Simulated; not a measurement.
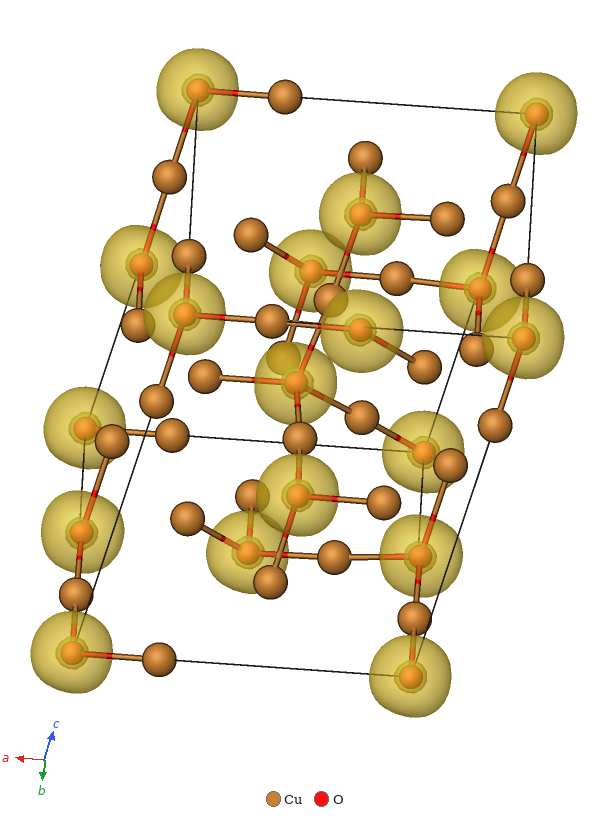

Figure 1: Cu16O7 (cell with a defect). Isosurface of the electron localisation function at 0.65 (yellow), seen at an oblique angle. Only the valence region is drawn (cores and ρ < 0.01 e/Å³ removed). Sticks mark near contacts.

Computed without spin polarisation.

All numbers below come from DFT PBE, scalar-relativistic, plane waves, PAW.

In a PAW calculation such maps are meaningful between the atoms, not at the nuclei.

Question: Where are the electrons localised?

Answer: The ELF exceeds this value in seven regions wrapped around O (the valence shell of each), counted in one cell of 23 atoms. Regions shared between cells count once. Along the contacts the grid gives the following. Cu–O (1.89 Å): the ELF peaks at about 0.85 in the valence shell of O, 0.6 Å from its nucleus, and is about 0.25 at the midpoint; no localised pair shows between them. Cu–O (2.00 Å): the ELF peaks at about 0.85 in the valence shell of O, 0.6 Å from its nucleus, and is about 0.20 at the midpoint: no localised pair shows between them.

The PBE relaxation behind this (23 atoms in its input) took 97 s (wall time) on 4 threads of Arm Neoverse V1, with a peak memory of 1.4 GiB. The command was `dft run input.yaml --threads 4 --pin off --max-ram 10240MiB --backend cpu --events-out ev --progress --plain --runs-dir out`. The host was shared with other jobs. The program was a development build.
